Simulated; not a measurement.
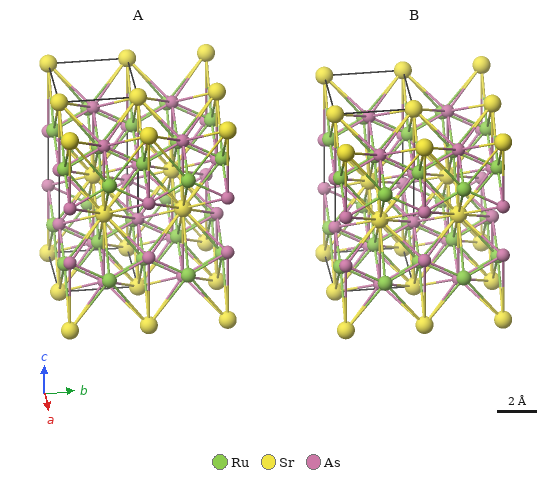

Two geometries of crystalline SrAs2Ru2 (set up in I4/mmm), drawn at one scale. One is the start of a relaxation, the other its converged end. The picture is a ball-and-stick view of the conventional cell (2 times the calculation's cell), repeated 2 × 2 × 1 with one cell outlined, seen from a free direction. Lengths and directions refer to the drawn axes.

All numbers below come from Kohn-Sham DFT of a periodic cell, PBEsol with D4, built-in PAW. Set-up: plane-wave cutoff 420 eV; k-point mesh 9 × 9 × 9; occupations fermi-dirac; smearing width 0.05 eV; no spin polarisation; cell and atoms relaxed; force threshold 0.01 eV/Å; at most 40 steps.

Which geometry has the lower energy?

Answer. Structure B is the relaxed one. The run lets cell and atoms move. The largest moves relative to the cell, 0.069 Å, are those of As atoms. Ru and Sr stay in place. The volume changes by −7.0 %, with a = b 4.175 → 4.161 Å (−0.3 %), c 11.401 → 10.678 Å (−6.3 %). Some distances before and after: As–As 3.266 → 2.921 Å, As–Sr 4.068 → 3.878 Å, Ru–Sr 3.533 → 3.384 Å, As–Sr 3.374 → 3.285 Å. The space group stays I4/mmm (No. 139). The energy falls by 20.5 meV per atom in 5 accepted moves (6 points after the start). Largest force component: 0.059 eV/Å at the start, 0.0013 eV/Å at the end. The pressure goes from −4.29 to −0.01 GPa. The SCF was repeated once at an unchanged geometry on a basis and grid sized afresh for the cell, which shifted the energy by 0.2 meV per atom at most.

The PBEsol+D4 cell relaxation behind this (5 atoms in its input) took 60 s of wall time on 2 threads of Intel Xeon Platinum 8259CL (Skylake/Cascade Lake), with a peak memory of 0.69 GiB. Command: `dft run input.yaml --threads 2 --pin off --max-ram 5632MiB --backend cpu --events-out ev --progress --plain --runs-dir out`. The host was shared, and the program was a development build.
